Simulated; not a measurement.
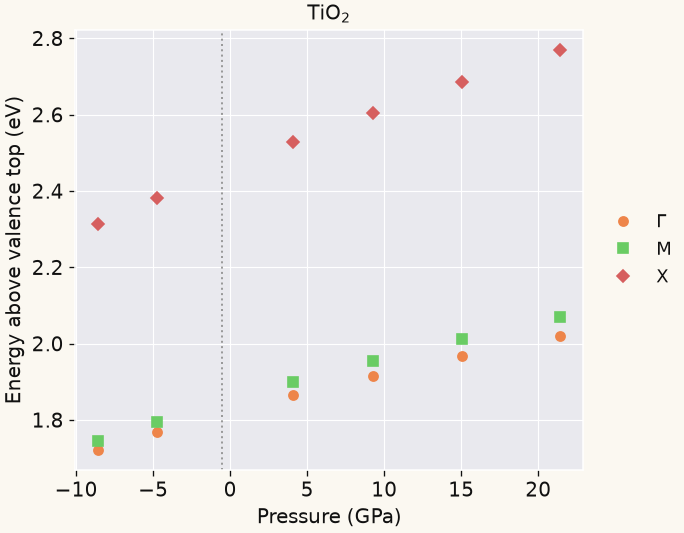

Lowest conduction level at each named k point, counted from the valence-band top at Γ. One run is left out (dotted line).

System: rutile TiO$_{2}$, space group P4_2/mnm (No. 136), 6 atoms in the cell. The cell is scaled at fixed shape and fractional positions. At 10.44 Å³/atom, a = 4.600 Å, c = 2.959 Å (tetragonal axes). Level of theory: PBE, NC, no spin polarisation, no spin-orbit coupling, 6×6×9 k mesh, 1240 eV cutoff.

| pressure | Γ (eV) | M (eV) | X (eV) | volume (Å³/atom) |
| --- | --- | --- | --- | --- |
| −8.6 GPa | 1.72 | 1.75 | 2.31 | 11.06 |
| −4.8 GPa | 1.77 | 1.80 | 2.38 | 10.85 |
| 4.1 GPa | 1.87 | 1.90 | 2.53 | 10.44 |
| 9.3 GPa | 1.92 | 1.96 | 2.60 | 10.23 |
| 15.0 GPa | 1.97 | 2.01 | 2.69 | 10.02 |
| 21.4 GPa | 2.02 | 2.07 | 2.77 | 9.81 |

> What does the missing run, at −0.6 GPa, give?

Fits through the other points give 1.81 eV at Γ, 1.84 eV at M and 2.45 eV at X (straight lines). The run itself gives 1.82, 1.85 and 2.45 eV, within 0.01 eV of the estimates.

LDA, GGA and most meta-GGA functionals understate gaps. The cell is a database's computed one. A mesh with an odd division misses points of the zone boundary, where a smaller gap can lie.

Run times: 7 timed runs behind this (PBE single point; inputs of 6 atoms) took 23 to 34 s of wall time each (median 24 s), on 2 threads of Arm Neoverse N1. Launch command: `dft run input.yaml --threads 2 --pin off --max-ram 5120MiB --backend cpu --events-out ev --progress --plain --runs-dir out`. The hosts were shared, so the times are rough. The program was a development build.
